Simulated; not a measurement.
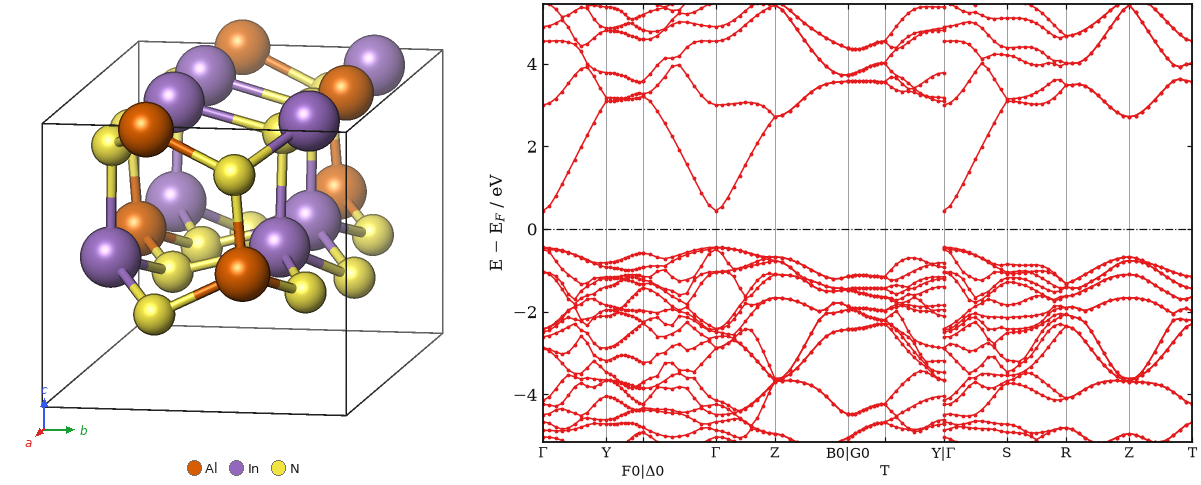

Describe the figure.

Band structure of AlIn2N3, space group Cmc2_1 (No. 36), 12 atoms in the cell, beside the structure. Computed with an electronic-structure code: DFT PBE, scalar-relativistic, plane waves, PAW, no spin polarisation, 6×6×6 k mesh, 420 eV cutoff, Gaussian smearing of 0.02 eV. Energies are counted from the Fermi level.

A semiconductor. The gap along this path is 0.88 eV and direct: both edges lie at Γ. The top valence level at Γ is a single band, not degenerate (spin aside). The next level lies only 0.01 eV lower. The top valence band spans 0.9 eV and the lowest conduction band 3.2 eV. The direct gaps are 0.88 eV at Γ, 3.39 eV at Z and 4.71 eV at T.

The PBE single point behind this (12 atoms in its input) took 92 s of wall time on 2 threads of Intel Xeon 6975P-C (Granite Rapids), with a peak memory of 1.2 GiB. The host was shared, so the time is rough. The program was a development build.
